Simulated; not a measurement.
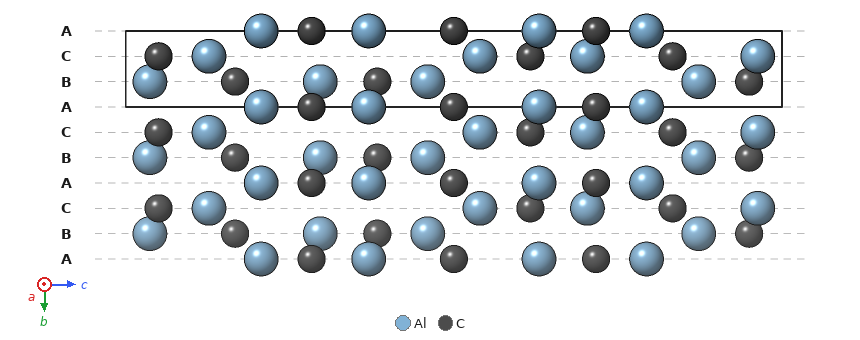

The picture looks along a close-packed row of the hexagonal mesh; c points to the right. The dashed lines mark the three columns A (0, 0), B (1/3, 2/3) and C (2/3, 1/3). The sequence starts with the first layer at or above the cell's origin.

Al4C3 (space group R-3m, No. 166): the geometry relaxed (final pressure about 8 GPa) with DFT, PAW plane waves, pbe.

### Read off the stacking sequence over one period.

Al(B) – C(C) – Al(C) – C(B) – Al(A) – C(A) – Al(B) – Al(A) – C(B) – Al(B) – C(A) – Al(C) – C(C) – Al(A) – Al(C) – C(A) – Al(A) – C(C) – Al(B) – C(B) – Al(C) (21 layers in 24.71 Å).

### How are the C layers alone stacked?

C layers alone: CBABACACB, a mixed type, (chh) in Jagodzinski's notation.

### Which positions between or in the C layers do the other atoms fill?

Al: twelve tetrahedral sites (per hexagonal cell).

Cost: the run behind this (7 atoms in its input) took 6.1 s on 2 threads of Intel Xeon 6975P-C (Granite Rapids), with a peak memory of 0.4 GiB. The host was shared, and the program was a development build.
